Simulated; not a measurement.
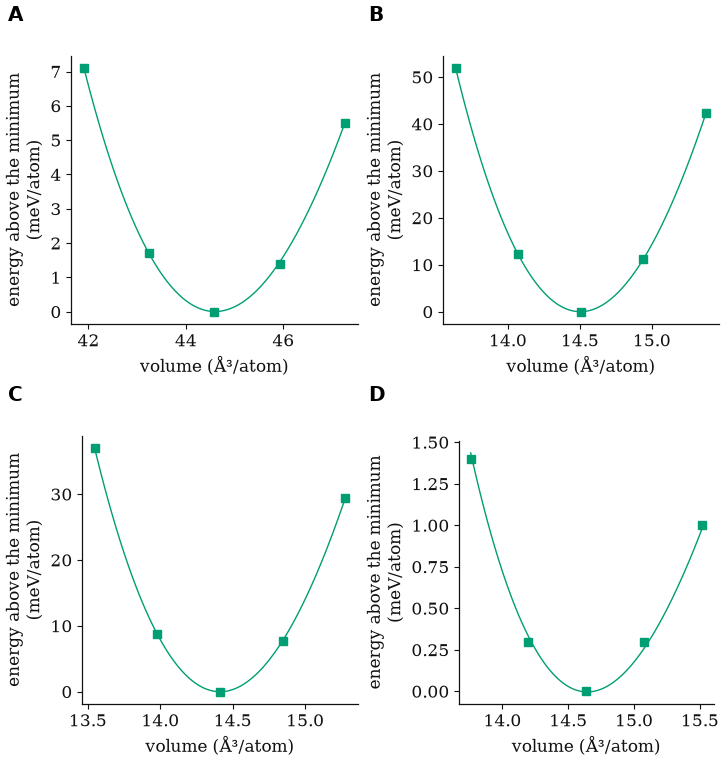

Each panel shows the energy above the minimum against volume for one of these solids: AlPt, Pm-3m (No. 221); CO₂, Cmce (No. 64); KI, Fm-3m (No. 225); NbRu₃, Pm-3m (No. 221).

Method: third-order Birch-Murnaghan fit to density functional energies at scaled volumes of the given relaxed cell, shape and atoms relaxed at each volume (as far as symmetry leaves them free); energies count from the fitted minimum; plane waves with PAW datasets, Γ-centred k mesh. Level: r2SCAN, no spin polarisation.

Match the panels to the solids.

Answer. A is KI (energy above the minimum from 0.0 meV/atom to 7.1 meV/atom, V0 44.6 Å³/atom, B0 12.4 GPa); B is NbRu₃ (energy above the minimum from 0.0 meV/atom to 51.9 meV/atom, V0 14.5 Å³/atom, B0 287 GPa); C is AlPt (energy above the minimum from 0.0 meV/atom to 37.0 meV/atom, V0 14.41 Å³/atom, B0 203 GPa); D is CO₂ (energy above the minimum from 0.0 meV/atom to 1.4 meV/atom, V0 14.64 Å³/atom, B0 7.19 GPa).

Cost: 20 of the runs behind this (inputs of 2 to 6 atoms) took 4.4 to 78 s of wall time each (median 17 s), on one thread of Arm Neoverse V1 or Arm Neoverse V2. The hosts were shared, so the times are rough. The program was a development build.
